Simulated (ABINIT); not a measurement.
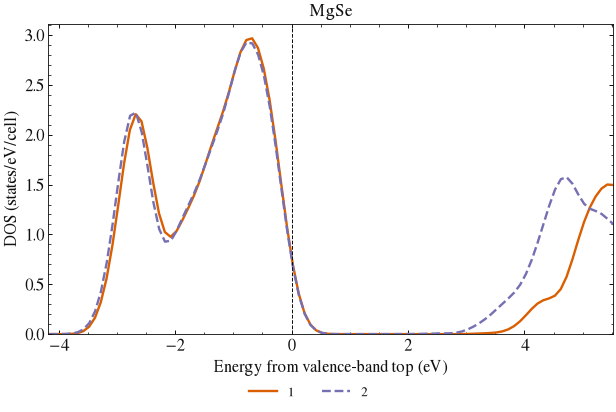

Total densities of states of zincblende MgSe, space group F-43m, 2 atoms in the primitive cell (cubic a = 5.938 Å), by two methods on the same cell. The DOS curves are built from the levels of the k mesh with Gaussians 0.55 eV wide, which also blur the band edges; ripples of that width can come from the mesh. Each is counted from its own valence-band top.

Which curve is which? The methods: PBEsol, r2SCAN.

1 is r2SCAN; 2 is PBEsol. r2SCAN gives a gap of 3.36 eV and PBEsol gives a gap of 2.52 eV.

Settings. r2SCAN: JTH PAW PBE v2.0, no spin polarisation, no spin-orbit coupling, 8×8×8 k mesh, 626 eV cutoff, Fermi-Dirac smearing of 0.05 eV (ABINIT). PBEsol: JTH PAW PBE v2.0, no spin polarisation, no spin-orbit coupling, 8×8×8 k mesh, 517 eV cutoff, Fermi-Dirac smearing of 0.05 eV (ABINIT).

Gaps are the smallest over all k points computed. The PAW data sets were made with another functional. Spin-orbit coupling is left out, which matters for Se. LDA, GGA and most meta-GGA functionals understate gaps. The usual form of MgSe is rocksalt.

Wall times with 2 atoms in the input: PBEsol band structure, 63 s; r2SCAN band structure, 5.1 min. They ran on one thread of Arm Neoverse V1. Launch command: `abinit run.abi > log 2>&1`. Each time covers all that its run computed. The hosts were shared with other jobs, which can slow a run.
